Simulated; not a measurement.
System: TiSi₂, space group Cmcm (No. 63).

Starting cell:
```xyz
12
Lattice="-3.5170 0.0000 0.0000 0.0000 0.0000 -3.5556 0.0000 -13.3482 0.0000" Properties=species:S:1:pos:R:3 pbc="T T T"
Ti    0.0000   -9.6297   -0.8889
Ti   -1.7585   -2.9555   -0.8889
Ti   -3.5170  -12.3656   -2.6667
Ti   -1.7585   -5.6915   -2.6667
Si    0.0000   -5.1242   -0.8889
Si   -1.7585  -11.7983   -0.8889
Si    0.0000   -3.5228   -2.6667
Si   -1.7585  -10.1969   -2.6667
Si   -3.5170   -0.9827   -0.8889
Si   -1.7585   -7.6568   -0.8889
Si   -3.5170   -7.6643   -2.6667
Si   -1.7585   -0.9902   -2.6667
```

Computed with an electronic-structure code: rigid opening of a crystal across a plane by lengthening cell vector c along the normal, one cut a cell, unrelaxed, by plane-wave density functional theory with PAW datasets, free energies less that of the undisturbed cell; scalar-relativistic. Level: PBEsol, no spin polarisation.

- wave cutoff: 420 eV
- k mesh: 13×13×4
- occupations: Gaussian
- smearing width: 0.15 eV
- k shift: (0, 0, 0) (mesh steps)
- start: relaxed
- height of the cut: 0 (fraction of cell vector c)

Predict the separation energy and traction against opening. The opening takes the values −0.30, 0.00, 0.25, 0.50, 1.00, 2.00, 3.00, 6.00 Å.

The energy levels off at about 4620 mJ/m², the work of separating the two rigid halves, or 2310 mJ/m² for each new face on average. The energy rises on both sides of the starting structure, which is therefore the lowest of these points. The separation energy is 762.1 mJ/m² at opening −0.30 Å and 4615.5 mJ/m² at 6.00 Å; the lowest computed point is at opening 0.00 Å (0.0 mJ/m²). The traction goes from −57.39 GPa at opening −0.30 Å to 0.09 GPa at 6.00 Å, not monotonically, with a high of 29.67 GPa at 0.50 Å. The greatest sampled traction is 29.7 GPa.

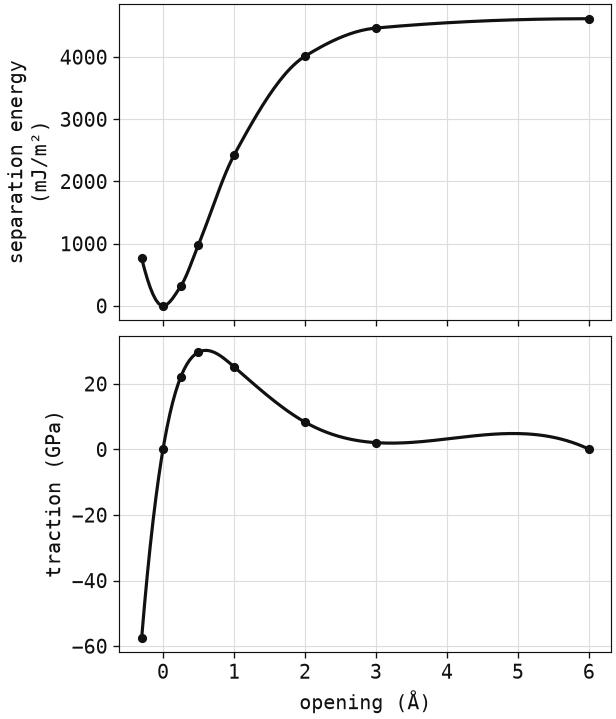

Cost: 8 of the runs behind this (PBEsol single point; inputs of 12 atoms) took 32 s to 1.9 min of wall time each (median 59 s), on 2 threads of Arm Neoverse V2. Launch command: `dft run input.yaml --threads 2 --pin off --max-ram 5120MiB --backend cpu --events-out ev --progress --plain --runs-dir out`. The hosts were shared, so the times are rough. The program was a development build.
